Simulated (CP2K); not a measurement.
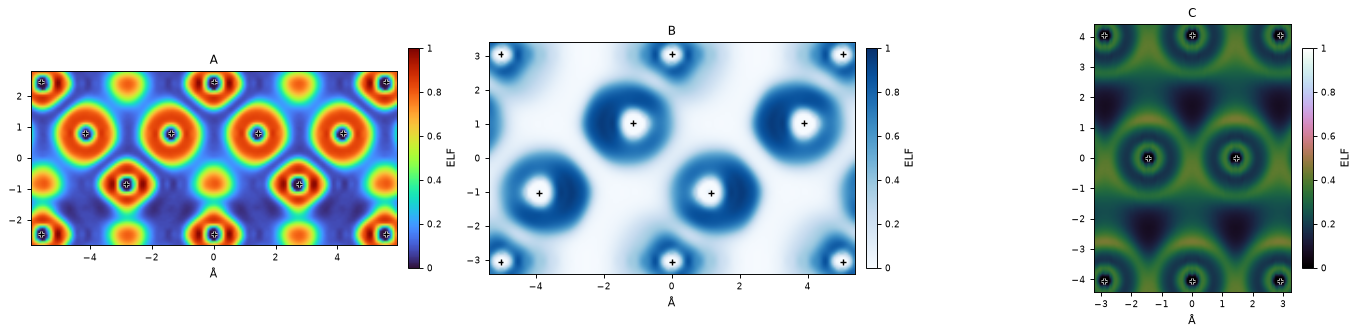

The ELF of 3 systems, each on a plane through atoms (crosses mark nuclei in the plane).

Computed with CP2K 2026.2, Kohn-Sham DFT of a periodic cell, PBEsol, GTH-PBE with UZH-TZVP basis.

System 1: TiO, the (110) plane of the conventional cell. Space group P1; a structure from a database of computed crystals, not necessarily the ambient phase; changed on purpose from its base cell (atoms moved at random by about 0.05 A); not relaxed (largest force 0.9 eV/Å); computed pressure about −8 GPa in this cell.

```
Ti O
1.0
     2.85161    0.00000    0.00000
    -1.42580   -2.46956    0.00000
     0.00000    0.00000   -5.56750
Ti O
2 2
Direct
  0.35395 0.68206 0.24734
  0.67038 0.34107 0.74073
  0.99914 0.99676 0.50222
  0.01054 0.01490 0.99742
```

System 2: PtS₂, the (110) plane of the conventional cell. Space group P-3m1; not relaxed (largest force 1.2 eV/Å); computed pressure about 8 GPa in this cell.

```
Pt S
1.0
     3.54320    0.00000    0.00000
    -1.77160    3.06850    0.00000
     0.00000    0.00000    5.03880
Pt S
1 2
Direct
  0.00000 0.00000 0.00000
  0.66667 0.33333 0.77300
  0.33333 0.66667 0.22700
```

System 3: Ga, the (001) plane of the conventional cell. Space group Cmcm.

```cif
data_structure
_symmetry_space_group_name_H-M 'P 1'
_symmetry_Int_Tables_number 1
_cell_length_a 2.9000
_cell_length_b 8.1300
_cell_length_c 3.1700
_cell_angle_alpha 90.000
_cell_angle_beta 90.000
_cell_angle_gamma 90.000
_cell_volume 74.74
loop_
_atom_site_label
_atom_site_type_symbol
_atom_site_fract_x
_atom_site_fract_y
_atom_site_fract_z
_atom_site_occupancy
Ga1 Ga 0.00000 0.86700 0.75000 1
Ga2 Ga 0.50000 0.36700 0.75000 1
Ga3 Ga 0.00000 0.13300 0.25000 1
Ga4 Ga 0.50000 0.63300 0.25000 1
```

Which map belongs to which system?

Panel A is system 1, TiO: the plane holds Ti and O. Ti–O (2.13 Å): the ELF peaks at about 0.85 in the valence shell of O, 0.6 Å from its nucleus, and is about 0.15 at the midpoint; no shared electron pair shows on this line. Panel B is system 2, PtS₂: the plane holds Pt and S. Pt–S (2.34 Å): the ELF peaks at about 0.90 in the valence shell of S, 0.8 Å from its nucleus, and is about 0.45 at the midpoint. Panel C is system 3, Ga: the plane holds Ga.

Time and hardware: 3 timed runs behind this (PBEsol single point; inputs of 2 to 4 atoms) needed 34 s to 2.4 min of wall time each, on 1 to 3 threads or MPI ranks of Arm Neoverse V2. Launch command of the longest: `OMP_NUM_THREADS=1 cp2k.psmp -i ga_scf.inp -o ga_scf.out`. The hosts were shared with other jobs.
